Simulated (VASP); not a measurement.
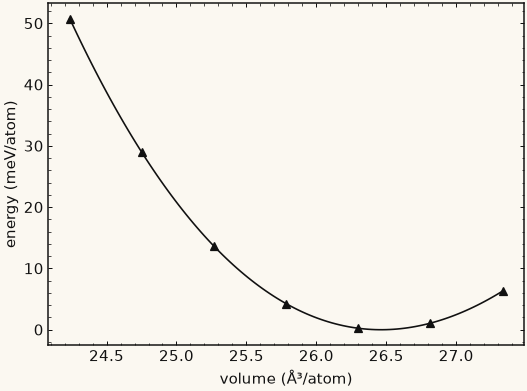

Plotted: energy against volume for ZrSe₂, space group P-3m1 (No. 164).

Starting cell:
```cif
data_structure
_symmetry_space_group_name_H-M 'P 1'
_symmetry_Int_Tables_number 1
_cell_length_a 3.7980
_cell_length_b 3.7980
_cell_length_c 6.1920
_cell_angle_alpha 90.000
_cell_angle_beta 90.000
_cell_angle_gamma 120.000
_cell_volume 77.35
loop_
_atom_site_label
_atom_site_type_symbol
_atom_site_fract_x
_atom_site_fract_y
_atom_site_fract_z
_atom_site_occupancy
Zr1 Zr 0.00000 0.00000 0.00000 1
Se1 Se 0.66667 0.33333 0.75000 1
Se2 Se 0.33333 0.66667 0.25000 1
```

Calculation (VASP 6.6.1): plane-wave DFT, no spin polarisation; energies at scaled volumes of the given cell, shape and fractions fixed, counted from the fit's minimum, third-order Birch-Murnaghan fit. Level: PBE.

- k mesh: 8×8×5
- occupations: Fermi–Dirac
- smearing width: 0.05 eV
- potentials: VASP PAW PBE potentials, recommended
- wave cutoff: 520 eV

This calculation gives: equilibrium volume 26.46 Å³/atom and bulk modulus 74.9 GPa.

Now Se is replaced by S on all its sites, which gives ZrS₂ in the same structure. Predict the effect.

The equilibrium volume falls from 26.46 to 23.90 Å³/atom (−10 %) and the bulk modulus rises from 74.9 to 87.6 GPa (+17 %).

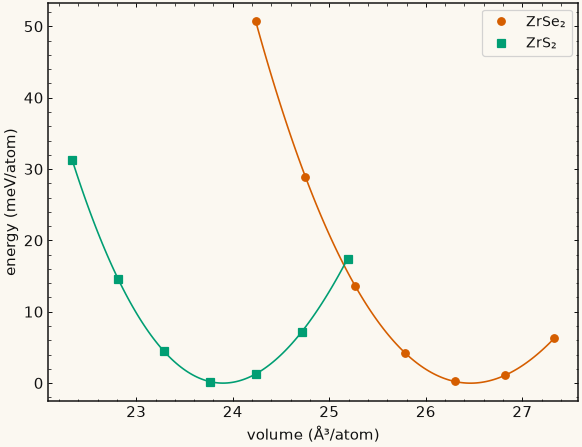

The two results together.

For both, limits of the calculation: the atomic fractions, and in a volume scan the shape, are frozen while scaling, which makes layered, chain and framework solids too stiff.

V0 and the bulk modulus come from third-order Birch–Murnaghan fits.

Wall time of the runs with 3 atoms in the input: PBE single point (2 runs), 29 to 43 s each; PBE equation of state (14 runs), 30 s to 5.4 min each. They ran on one MPI rank of AMD EPYC 9R45 (Zen 5) or Intel Xeon Platinum 8488C (Sapphire Rapids). Launch command: `mpirun -np 1 vasp_std > vasp.out`. This isn't a like-for-like benchmark. The hosts were shared with other jobs.
